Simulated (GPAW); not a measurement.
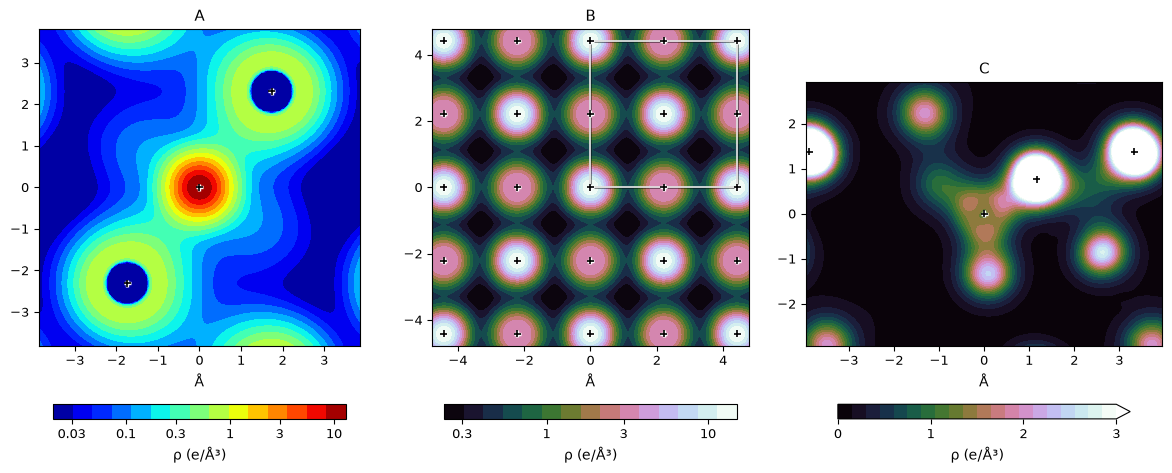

The valence charge density (pseudo) of 3 systems, each on a plane through atoms (crosses mark nuclei in the plane).

Level of theory: GPAW 26.7.0, Kohn-Sham DFT of a periodic cell, PBEsol, PAW data sets made by gpaw-setup for the functional.

System 1: TaN, the (010) plane of the conventional cell. Space group Fm-3m; a cell that goes back to a database of computed crystals (as listed there, or changed since), not necessarily the ambient phase; computed pressure about −11 GPa in this cell.

```cif
data_structure
_symmetry_space_group_name_H-M 'P 1'
_symmetry_Int_Tables_number 1
_cell_length_a 4.4226
_cell_length_b 4.4226
_cell_length_c 4.4226
_cell_angle_alpha 90.000
_cell_angle_beta 90.000
_cell_angle_gamma 90.000
_cell_volume 86.51
loop_
_atom_site_label
_atom_site_type_symbol
_atom_site_fract_x
_atom_site_fract_y
_atom_site_fract_z
_atom_site_occupancy
Ta1 Ta 0.50000 0.00000 0.00000 1
Ta2 Ta 0.00000 0.50000 0.00000 1
Ta3 Ta 0.00000 0.00000 0.50000 1
Ta4 Ta 0.50000 0.50000 0.50000 1
N1 N 0.00000 0.00000 0.00000 1
N2 N 0.50000 0.50000 0.00000 1
N3 N 0.50000 0.00000 0.50000 1
N4 N 0.00000 0.50000 0.50000 1
```

System 2: HfTe2, the (110) plane of the conventional cell. Space group P-3m1; a cell that goes back to a database of computed crystals (as listed there, or changed since), not necessarily the ambient phase; computed pressure about −2 GPa in this cell.

```
CELL_PARAMETERS angstrom
3.99240 0.00000 0.00000
-1.99620 3.45752 0.00000
0.00000 0.00000 7.03236
ATOMIC_POSITIONS crystal
Hf 0.00000 0.00000 0.00000
Te 0.66667 0.33333 0.75270
Te 0.33333 0.66667 0.24730
```

System 3: CO2, the (111) plane of the conventional cell. Space group I-42d; a cell that goes back to a database of computed crystals (as listed there, or changed since), not necessarily the ambient phase; computed pressure about −6 GPa in this cell.

Question: Which map belongs to which system?

Answer: Panel A is system 2, HfTe2: the plane holds Hf and Te. Hf–Te (2.89 Å): ρ at the midpoint is about 0.35 e/Å³. Panel B is system 1, TaN: the plane holds Ta and N. Ta–N (2.21 Å): ρ at the midpoint is about 0.54 e/Å³. Panel C is system 3, CO2: the plane holds O and C. C–O (1.40 Å): ρ at the midpoint is about 2.1 e/Å³.

Timing: 3 timed runs behind this (PBEsol single point; inputs of 2 to 6 atoms) needed 23 s to 2.4 min of wall time each, on one thread of Arm Neoverse V2 or Intel Xeon Platinum 8259CL (Skylake/Cascade Lake). The hosts were shared with other jobs, which can slow a run.
